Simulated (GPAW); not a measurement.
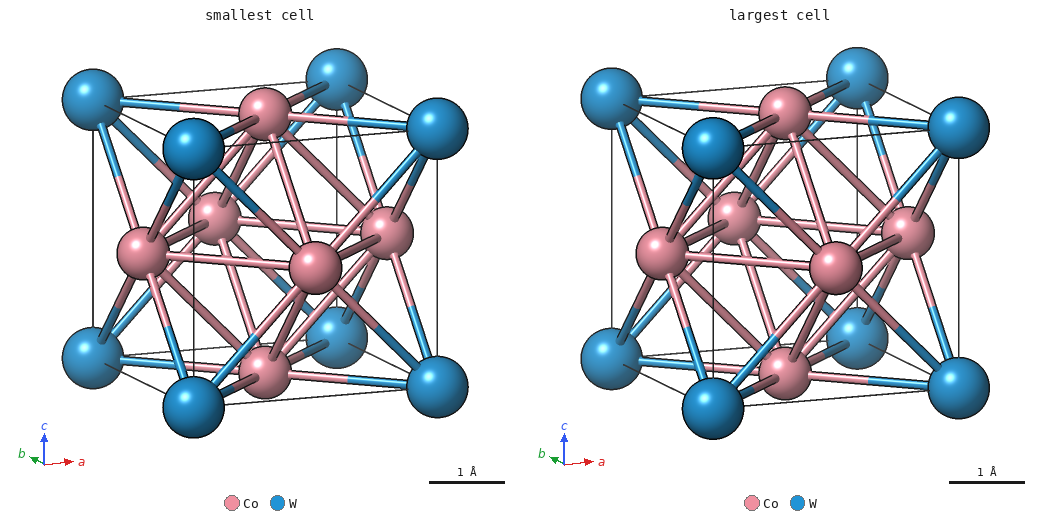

Co₃W, Cu₃Au (L1₂) type, space group Pm-3m (No. 221), relaxed (cell and atoms, zero pressure) with five choices of dispersion term on top of PBEsol; the smallest and the largest of the relaxed conventional cells are drawn to one scale (sticks follow a distance rule). The start was a structure listed in the Materials Project. It needn't be the stable form of this composition.

Alike in all runs: GPAW 26.7.0; functional PBEsol; potentials PAW data sets generated in the run's folder for this functional; cutoff 600 eV; k mesh 6 × 6 × 6 on the run's cell of 4 atoms; occupations fermi-dirac, width 0.05 eV; collinear spin, ferromagnetic start; no spin-orbit coupling. All runs are metallic.

| level | volume (Å³/atom) | a (Å) | moment (μB/atom) |
| --- | --- | --- | --- |
| none | 11.20 | 3.551 | 0.11 |
| D3(BJ) | 10.94 | 3.524 | 0.09 |
| D3(BJ)-ATM | ? | ? | ? |
| D3 | 10.97 | 3.527 | 0.09 |
| D4 | 11.06 | 3.536 | 0.10 |

**Fill in the row of D3(BJ)-ATM.**

Volume 11.00 Å³/atom; a 3.530 Å; moment 0.09 μB/atom. That is between D3 and D4 in volume.

**Order the levels by the relaxed volume, smallest first.**

D3(BJ) (10.94 Å³/atom), D3 (10.97 Å³/atom), D3(BJ)-ATM (11.00 Å³/atom), D4 (11.06 Å³/atom), none (11.20 Å³/atom). Rows within a few tenths of a per cent can't be told apart.

Caveat: each step starts from the last one's moments, so a moment once lost doesn't come back; later steps reuse the first step's grids; pairwise dispersion terms can overbind metals strongly; spin-orbit coupling is left out, which matters for W, if less for volumes and forces than for levels.

Run times: 5 timed runs behind this (inputs of 4 atoms) took 2.9 to 3.4 min of wall time each (median 3.4 min), on one thread of Arm Neoverse V2. Of these: PBEsol+D4 cell relaxation, 2.9 min; PBEsol cell relaxation, 3 min; PBEsol+D3 cell relaxation, 3.4 min; PBEsol+D3(BJ) cell relaxation, 3.4 min. This isn't a like-for-like benchmark. The hosts were shared with other jobs, which can slow a run.
